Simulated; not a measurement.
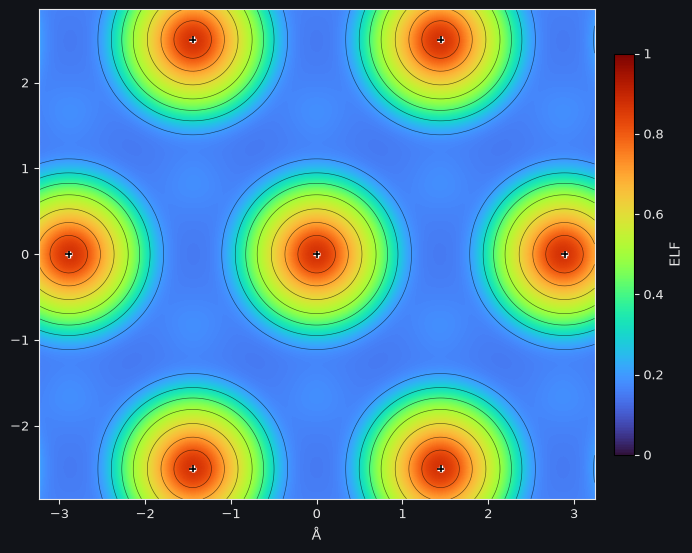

The ELF on a plane through atoms (crosses mark nuclei in the plane).

Computed with DFT r2SCAN, scalar-relativistic, plane waves, PAW.

Candidates:
A. Sc2Al, a = 4.89 Å, b = 4.89 Å, c = 6.16 Å, α = 90.00°, β = 90.00°, γ = 120.00°. Space group P6₃/mmc; a cell that goes back to a database of computed crystals (as listed there, or changed since), not necessarily the ambient phase.
B. Ag, a = 4.09 Å, b = 4.09 Å, c = 4.09 Å, α = 90.00°, β = 90.00°, γ = 90.00°. Space group Fm-3m; computed without spin polarisation.

### Which candidate gave the map?

Candidate B: Ag on the (111) plane of the conventional cell, which holds Ag. Ag–Ag (2.89 Å): the ELF is about 0.15 at the midpoint; no localised pair shows between them.

Timing: of two timed runs behind this (r2SCAN single point), the shorter needed 11 s of wall time and the longer 57 s, on one thread of AMD EPYC 7R43 (Zen 3) or Intel Xeon Platinum 8259CL (Skylake/Cascade Lake). Shared hosts; development build.
